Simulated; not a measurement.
Consider CoSn.

Input

```
crystal:
  lattice:
    - [5.2965850036, 0.0, 0.0]
    - [-2.6482925018, 4.5869771665, 0.0]
    - [0.0, 0.0, 4.2302876755]
  atoms:
    - { symbol: Co, position: [0.0, 0.5, 0.0] }
    - { symbol: Co, position: [0.5, 0.5, 0.0] }
    - { symbol: Co, position: [0.5, 0.0, 0.0] }
    - { symbol: Sn, position: [0.6666666667, 0.3333333333, 0.5] }
    - { symbol: Sn, position: [0.3333333333, 0.6666666667, 0.5] }
    - { symbol: Sn, position: [0.0, 0.0, 0.0] }
basis:
  ecutwfc: 420
kpoints:
  mp_grid: { grid: [12, 12, 8] }
  band_path:
    path:
      - [[0.0, 0.0, 0.0], [0.5, 0.0, 0.0], [0.33333333, 0.33333333, 0.0], [0.0, 0.0, 0.0], [0.0, 0.0, 0.5], [0.5, 0.0, 0.5], [0.33333333, 0.33333333, 0.5], [0.0, 0.0, 0.5]]
      - [[0.5, 0.0, 0.5], [0.5, 0.0, 0.0]]
      - [[0.33333333, 0.33333333, 0.5], [0.33333333, 0.33333333, 0.0]]
    npoints: 14
hamiltonian:
  xc: pbe
scf:
  occupations: { method: gaussian, width: 0.1 }
  n_extra_bands: 15
output:
  forces: true
  stress: true
  eigenvalues: true
  populations: true
  dos: { projected: true, de: 0.02, nscf_kmesh: { grid: [18, 18, 12] } }
  bader: true
  write_density: true
  write_potential: true
  elf: true
  volumetric_format: npy
```

Command:

```sh
dft run input.yaml --threads 2 --pin off --max-ram 5120MiB --backend cpu --events-out ev --progress --plain --runs-dir out
```

Below, planes, directions and counts refer to the conventional cell (a = 5.30 Å, b = 5.30 Å, c = 4.23 Å, α = 90.00°, β = 90.00°, γ = 120.00°).

Space group P6/mmm; a cell that goes back to a database of computed crystals (as listed there, or changed since), not necessarily the ambient phase; computed without spin polarisation.

Level of theory: DFT PBE, scalar-relativistic, plane waves, PAW.

**What will maps of the valence pseudo-density and electron localisation function show?**

Co–Sn (2.61 Å): ρ at the midpoint is about 0.35 e/Å³; the ELF is about 0.35 at the midpoint.
Co–Co (2.65 Å): ρ at the midpoint is about 0.3 e/Å³; the ELF is about 0.35 at the midpoint.
Bader's partition of the density gives Co −0.32 and Sn +0.28 to +0.39 e.

**What Bader charges does the calculation give?**

Electrons move from Sn towards Co. Bader charges: Co −0.32 and Sn +0.28 to +0.39 e.

**Does the calculation give a band gap?**

It is gapless in this calculation (a metal or semimetal).

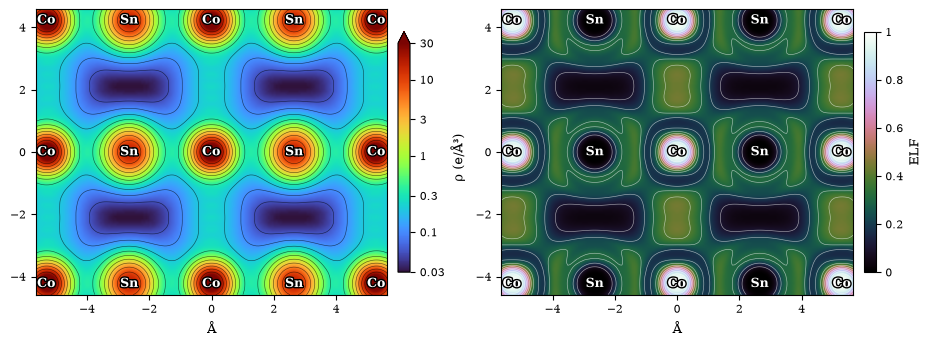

Computed valence pseudo-density and electron localisation function on the (100) plane of the conventional cell, in this order. 

The density is the valence pseudo-density of a PAW calculation; it isn't the true density close to the nuclei.
